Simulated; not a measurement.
**SrMg₂Sb₂: band-structure calculation (part 1 of 2)**

System: SrMg₂Sb₂ (5 atoms in the cell).
Method: DFT, r2SCAN, plane waves, PAW, no spin polarisation.

The structure derives from an entry of the Crystallography Open Database. The geometry comes from this level: r2SCAN (a point of a series of strains). It belongs to a series of runs on one base structure; here: shear_xy strain -5.0%. Figures and captions count atoms from 1; the log counts them from 0 in places.

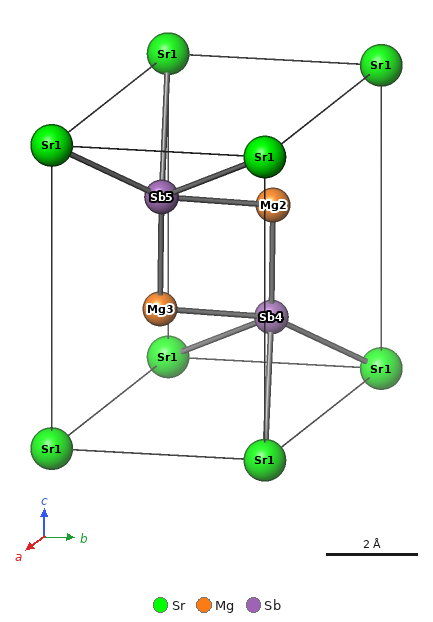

*The structure (ball-and-stick view of the cell of the calculation, set on other vectors, seen at an oblique angle; atoms are numbered from 1 in the order of the input). An atom can appear more than once, as a periodic image.*

Near neighbours in the periodic cell (some may lie outside the picture): Sr has 6 Sb at 3.35 to 3.45 Å; Mg has 4 Sb at 2.85 to 2.90 Å; Sb has 4 Mg at 2.85 to 2.90 Å and 3 Sr at 3.35 to 3.45 Å.

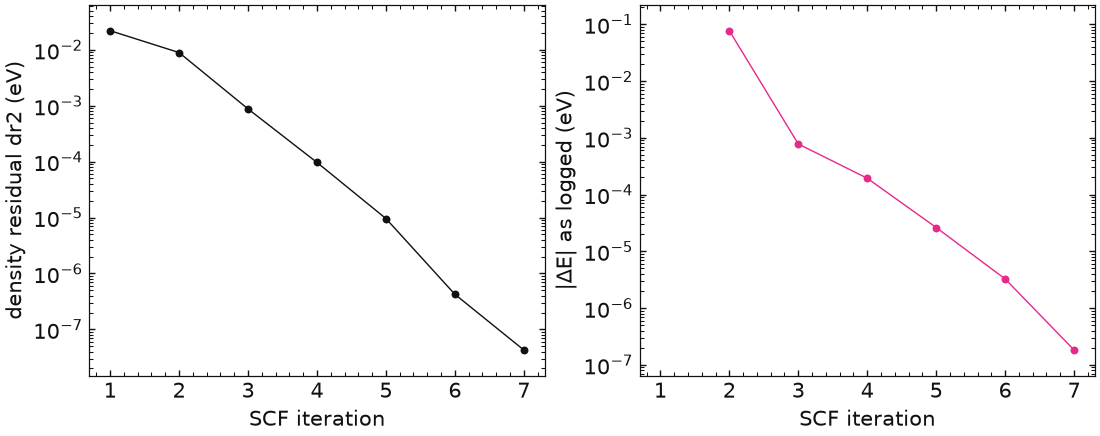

*Convergence of the self-consistent field: density residual dr2 and size of the energy change against the SCF iteration.*

The residual falls at every step.

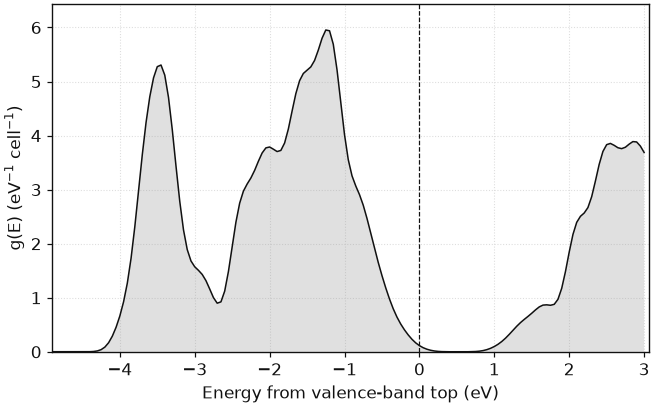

*Density of states (the curve is built from the levels of the k mesh with Gaussians 0.3 eV wide, which also blur the band edges), with energies from the valence-band top.*

There is a gap of 1.02 eV on the k-point mesh. Small ripples come from the finite k-point mesh.

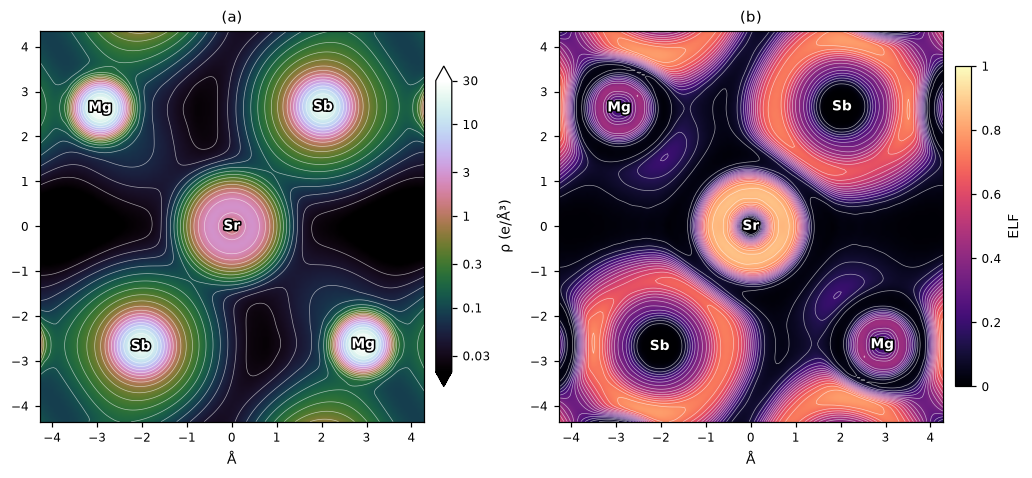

*(a) valence charge density (pseudo); (b) electron localisation function on the (110) plane of the conventional cell.*

Sr–Sb (3.35 Å): the density is about 0.14 e/Å³ at the midpoint, with its minimum of 0.12 e/Å³ about 1.5 Å from Sr; the ELF peaks at about 0.70 in the valence shell of Sb, 1.4 Å from its nucleus, and drops to about 0.10 between the two atoms (a largely ionic contact). Away from the nuclei the density in this plane falls to 0.009 e/Å³ at its lowest. The strong features right at Sr lie inside the PAW spheres (semicore, d or f shells) and say nothing about bonding. In a PAW calculation such maps are meaningful between the atoms, not at the nuclei.

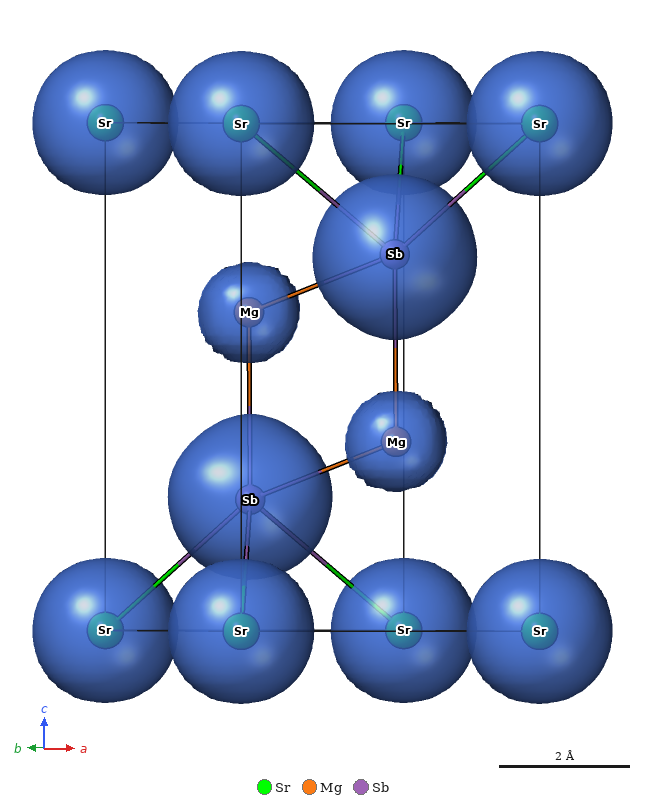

*Isosurface of the valence pseudo-density at 0.3 e/Å³ (blue), seen at an oblique angle. Sticks mark near contacts. The outline is the cell set on symmetry axes.*

At this value the density breaks into separate islands; it holds about 80 % of the electrons treated as valence (semicore included). It is pinched off along the Mg–Sb (2.85 Å), Sr–Sb (3.35 Å), Mg–Sb (2.90 Å) and Sr–Sb (3.40 Å) contacts. On the grid the lowest density along these lines, outside the cores, is 0.17 e/Å³ (Mg–Sb, 2.85 Å), 0.12 e/Å³ (Sr–Sb, 3.35 Å), 0.16 e/Å³ (Mg–Sb, 2.90 Å) and 0.11 e/Å³ (Sr–Sb, 3.40 Å).

The input that produced these results follows, with the program's output.

Input
```yaml
crystal:
  lattice:
    - [4.7240204206, -0.1190453146, 0.0]
    - [-2.4651064769, 4.1506443495, 0.0]
    - [0.0, 0.0, 7.8616864607]
  atoms:
    - { symbol: Sr, position: [0.0, 0.0, 0.0] }
    - { symbol: Mg, position: [0.3410233887, 0.6674350867, 0.6271607339] }
    - { symbol: Mg, position: [0.6589766113, 0.3325649133, 0.3728392661] }
    - { symbol: Sb, position: [0.3331587518, 0.6662797933, 0.2581687788] }
    - { symbol: Sb, position: [0.6668412482, 0.3337202067, 0.7418312212] }
kpoints:
  mp_grid: { grid: [6, 6, 4] }
  band_path:
    path:
      - [0.0, 0.0, 0.0]
      - [0.5, 0.0, 0.0]
      - [0.3333333333, 0.3333333333, 0.0]
      - [0.0, 0.0, 0.5]
      - [0.5, 0.0, 0.5]
      - [0.3333333333, 0.3333333333, 0.5]
    npoints: 1
hamiltonian:
  xc: r2scan
scf:
  occupations: { method: fixed }
  n_extra_bands: 5
output:
  forces: true
  stress: true
  eigenvalues: true
  write_density: true
  write_potential: true
  elf: true
  volumetric_format: npy
```

Command:
```bash
dft run input.yaml --threads 4 --pin off --max-ram 4608MiB --backend cpu --events-out ev --progress --plain --runs-dir out
```

Output
```
scf.n_extra_bands = 5 over 30 filled bands (N_el = 60.0): the run solves 35 bands
Engine: dft, aarch64-unknown-linux-gnu
Pseudopotentials: kind: paw
Pseudopotential: Sr, paw, valence charge 10, recommended cutoff 500 eV (meta_gga), Sr.paw
Pseudopotential: Mg, paw, valence charge 10, recommended cutoff 500 eV (meta_gga), Mg.paw
Pseudopotential: Sb, paw, valence charge 15, recommended cutoff 500 eV (meta_gga), Sb.paw
Functional definition: r2SCAN
  parameter k0 = 0.174
  parameter k1 = 0.065
  parameter a1 = 4.9479
  exchange = r2scan_x(k0 = k0, k1 = k1, a1 = a1)
  correlation = r2scan_c
Crystal: 5 atoms, lattice volume = 151.843 Å³
Basis set: ecut = 500 eV, 3867 PW (Γ), exchange–correlation on 144×144×240 points (64 copies of the dense FFT grid, shifted against one another)
Bands: 35, of which v1, the nominal top of the filled ones, is band 30 counted from 1 (29 counted from 0)
Symmetry: 2 space group operations
Space group: P-1 (ITA 2), of the structure as read, at distance tolerance 5.3e-5 Å
k-points: 76 of 144
Non-local potential: Sr, projectors of the file, l = 0: 3, l = 1: 2, l = 2: 2
Non-local potential: Mg, projectors of the file, l = 0: 3, l = 1: 2, l = 2: 1
Non-local potential: Sb, projectors of the file, l = 0: 2, l = 1: 2, l = 2: 2, l = 3: 2
PAW form: soft (Blöchl's): semilocal exchange-correlation on the pseudo side does not see the compensation charge
PAW frozen core: Sr, regenerated for the run's functional (the file was generated under x = pbe(κ = 0.804, μ = 0.2195149727645171), c = pbe(β = 0.06672455060314922))
PAW frozen core: Mg, regenerated for the run's functional (the file was generated under x = pbe(κ = 0.804, μ = 0.2195149727645171), c = pbe(β = 0.06672455060314922))
PAW frozen core: Sb, regenerated for the run's functional (the file was generated under x = pbe(κ = 0.804, μ = 0.2195149727645171), c = pbe(β = 0.06672455060314922))
PAW one-centre angular grid: Sr, 302 points (default); XC on 160 Gauss nodes
PAW one-centre angular grid: Mg, 302 points (default); XC on 224 Gauss nodes
PAW one-centre angular grid: Sb, 590 points (default); XC on 160 Gauss nodes
Initial density: superposition of atomic densities (neutral atoms: chi_scale 0, normalization atom), corrected by the library's trained network
Initial wavefunctions: pseudopotential atomic-orbital guess
Functional: x = r2scan, c = r2scan; τ floored in thin density (d = 2e-4 eV/Å³)
SCF iter   1: F=—  HF=-20410.774103 eV  |F-HF|=—  |Δ(HF+E_count)|=         —  Δρ=4.92e-3  dr2=2.19e-2  dr2_τ=9.88e-3  ethr=1.77e-3  ⟨swp⟩=5.8  Hψ=9714  notcnv=0  defer=209
preconditioner: auto → Resta (q_TF=auto, 2.337 Å⁻¹)  ε∞=3.9  [insulator: Δε(μ)=1.010 eV  Ē_g=7.027 eV  n_scr=34 (ndim 8)  ℏωp=12.1 eV  f_vac=0.023  ε∞_Penn≈3.9]
SCF iter   2: F=—  HF=-20410.851113 eV  |F-HF|=—  |Δ(HF+E_count)|=   7.70e-2  Δρ=2.53e-3  dr2=8.90e-3  dr2_τ=2.35e-4  ethr=3.64e-5  ⟨swp⟩=3.5  Hψ=5928  notcnv=0  defer=228
SCF iter   3: F=—  HF=-20410.851891 eV  |F-HF|=—  |Δ(HF+E_count)|=   7.78e-4  Δρ=6.43e-4  dr2=8.75e-4  dr2_τ=3.73e-5  ethr=1.48e-5  ⟨swp⟩=4.0  Hψ=5167  notcnv=0  defer=228
SCF iter   4: F=—  HF=-20410.852086 eV  |F-HF|=—  |Δ(HF+E_count)|=   1.94e-4  Δρ=1.96e-4  dr2=9.66e-5  dr2_τ=2.96e-6  ethr=1.46e-6  ⟨swp⟩=2.3  Hψ=3548  notcnv=0  defer=228
SCF iter   5: F=—  HF=-20410.852112 eV  |F-HF|=—  |Δ(HF+E_count)|=   2.63e-5  Δρ=5.77e-5  dr2=9.59e-6  dr2_τ=4.74e-7  ethr=1.61e-7  ⟨swp⟩=2.6  Hψ=4271  notcnv=0  defer=226
SCF iter   6: F=—  HF=-20410.852115 eV  |F-HF|=—  |Δ(HF+E_count)|=   3.27e-6  Δρ=1.41e-5  dr2=4.24e-7  dr2_τ=2.76e-8  ethr=1.60e-8  ⟨swp⟩=2.0  Hψ=3884  notcnv=0  defer=226
SCF iter   7: F=-20410.852115 eV  HF=-20410.852115 eV  |F-HF|=1.19e-8  |Δ(HF+E_count)|=   1.83e-7  Δρ=4.54e-6  dr2=4.28e-8  dr2_τ=2.77e-9  ethr=1.67e-10  ⟨swp⟩=21.1  Hψ=28261  notcnv=0
SCF 1 converged in 7 iterations: F = -20410.852115 eV  dr2 = 4.28e-8
  greatest PAW one-centre occupation: 1.000 electrons in one spin orbital (limit 2), on the Mg atom at site 2 (counted from 0), in its partial waves of l = 0
NSCF: frozen V_eff on 6 k-points
SCF converged after 7 iterations
Free energy (F): -20410.852115 eV
Harris-Foulkes:  -20410.852115 eV  (|F-HF|=1.19e-8)
Internal energy: -20410.852115 eV  (E = F + TS)
E sigma→0 (E₀):  -20410.852115 eV
Fermi energy:    6.792189 eV
--- Per-component energies (eV) ---
  E_band       = -1248.259153
  E_kinetic    = 810.324231
  E_local      = -7731.377609  (includes V_loc(G=0)·N_el)
  E_nonlocal   = 1121.000217
  E_hartree    = 3067.802355
  E_xc         = -472.962688
  E_vxc        = -461.912123  (∫ρ·V_xc dr)
  E_paw        = -12516.205645  (= ΣΔE_a)
  E_vpaw       = -1149.972772  (= ΣTr[D̂ρ^β])
  E_aug_tail   = -0.000005  (compensation charges beyond the density's cutoff)
  E_vtau       = 28.075751  (kinetic-family band-sum trace: ∫τ·v_τ [+ j·A + Jᵃ·Aᵃ] dr)
  E_ewald      = -4690.246593
  E_core_change = 0.813621  (= ΣΔE_core)
  E_smearing   = -0.000000  (= −TS)
  E_closure    = -0.000000  (closes the sum)
  Σ components = -20410.852115   (vs F -20410.852115, Δ=0.00e0)
--- Forces (eV/Å), atoms counted from 1 ---
  atom   1  Sr     0.00000000     0.00000000     0.00000000
  atom   2  Mg    -0.00041070     0.00006281    -0.00006591
  atom   3  Mg     0.00041070    -0.00006281     0.00006591
  atom   4  Sb     0.00193877     0.00086715    -0.00051334
  atom   5  Sb    -0.00193877    -0.00086715     0.00051334
  max |Σ_I F_I| component: 0.00e0 eV/Å
--- Stress (GPa, compression-positive) ---
        0.012258       1.448021      -0.262999
        1.448022       0.064413      -0.024504
       -0.262999      -0.024504       0.071535
  P = ⅓ Tr σ = 0.0494 GPa (0.494 kbar)
--- Band table (eV; the first three rows and the last of 76) ---
```

Time and hardware: the r2SCAN single point behind this (5 atoms in its input) took 16 s on 4 threads of Arm Neoverse V2, with a peak memory of 0.97 GiB. The host was shared, and the program was a development build.
